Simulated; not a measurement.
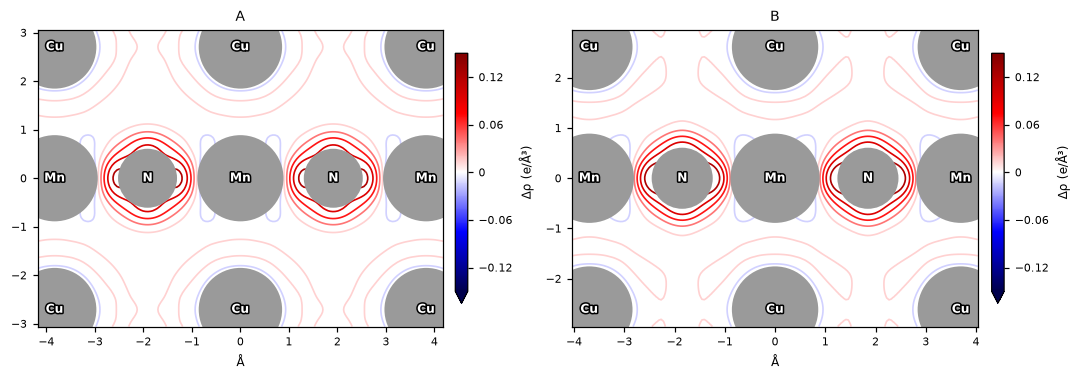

Mn3CuN: deformation density on the (110) plane of the conventional cell at two volumes, with the same fractional coordinates and one colour scale. Grey discs cover the cores. Panel B has 90 % of the volume of panel A.

Space group Pm-3m; spin-polarised. The cell comes from a database of computed structures, not from a measurement.

All numbers below come from an electronic-structure code, DFT PBE, scalar-relativistic, plane waves, PAW.

**How do bonds, bonding charge and pressure respond to this change of volume?**

From A to B, Cu–Mn goes from 2.71 to 2.61 Å, and Δρ at its midpoint from +0.017 to +0.018 e/Å³. The pressure is −2 GPa in A and 14 GPa in B. Bader charges in A: Mn +0.65, Cu −0.40 and N −1.54 e; in B: Mn +0.61, Cu −0.30 and N −1.52 e. The rearranged charge is 0.13 e an atom in A and 0.14 e in B. The net moment is 7.27 μB a cell in A and 4.79 μB in B.

Run times: 62 s (base cell) and 59 s (scaled cell), on 2 threads of Arm Neoverse N1, with other jobs on the host.
